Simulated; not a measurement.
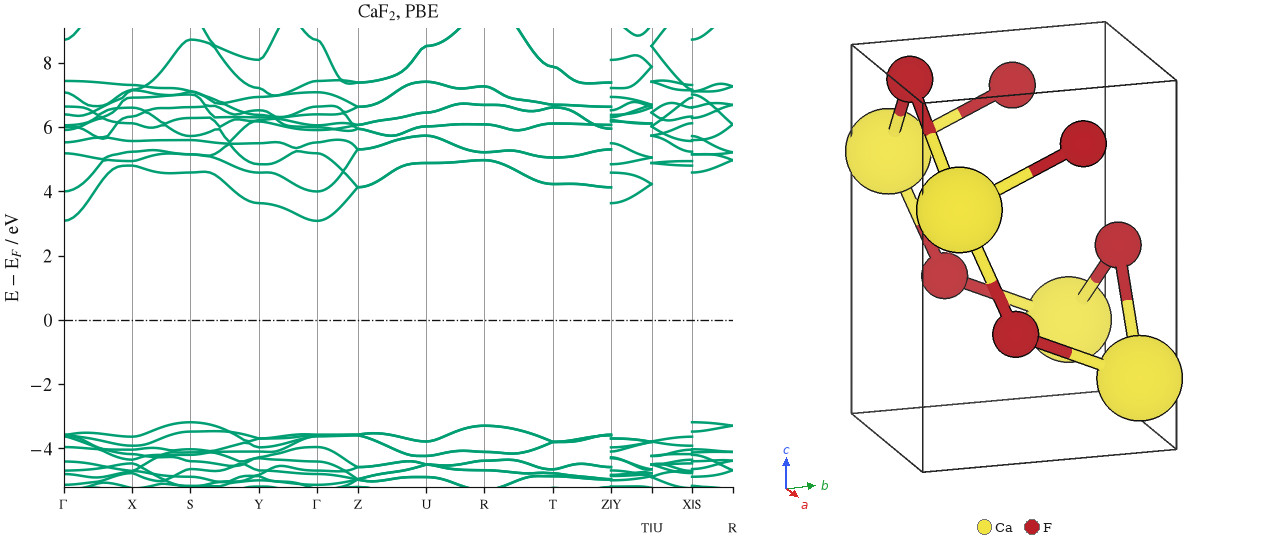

Band structure, beside the structure. Energies are counted from the Fermi level.

System: CaF2, space group Pmc2_1 (No. 26), 6 atoms in the cell.

```
Ca F
1.0
     3.53250    0.00000    0.00000
     0.00000    4.16744    0.00000
     0.00000    0.00000    5.97778
Ca F
2 4
Direct
  0.00000 0.85503 0.20191
  0.00000 0.14497 0.70191
  0.50000 0.91036 0.48008
  0.00000 0.36682 0.35101
  0.00000 0.63318 0.85101
  0.50000 0.08964 0.98008
```

Computed with an electronic-structure code: PBE, built-in PAW, no spin polarisation, no spin-orbit coupling, 8×7×5 k mesh, 420 eV cutoff.

Question: What does the band structure say about the gap?

Answer: The bands leave a gap. The gap along this path is 6.26 eV and indirect, from the valence-band top at S to the conduction-band bottom at Γ; the smallest direct gap is 6.65 eV, at Γ.

Question: What are the direct gaps at Y, X and T?

Answer: The direct gaps are 7.32 eV at Y, 8.43 eV at X and 8.02 eV at T.

Question: How many bands meet at the valence-band top?

Answer: The top valence level at S is a single band, not degenerate (spin aside).

LDA, GGA and most meta-GGA functionals understate gaps. The usual form of CaF2 is fluorite. In reduced coordinates of the cell that was run, X is (0.5, 0, 0), S is (0.5, 0.5, 0), Y is (0, 0.5, 0), Z is (0, 0, 0.5), U is (0.5, 0, 0.5), R is (0.5, 0.5, 0.5) and T is (0, 0.5, 0.5).

Timing: a run of the PBE band structure behind this (6 atoms in its input) took 26 s (wall time) on one thread of Intel Xeon at 2.3 GHz, with a peak memory of 0.52 GiB. Launch command: `dft run input.yaml --threads 1 --pin off --max-ram 3584MiB --backend cpu --events-out ev --progress --plain --runs-dir out`. The host was shared, and the program was a development build.
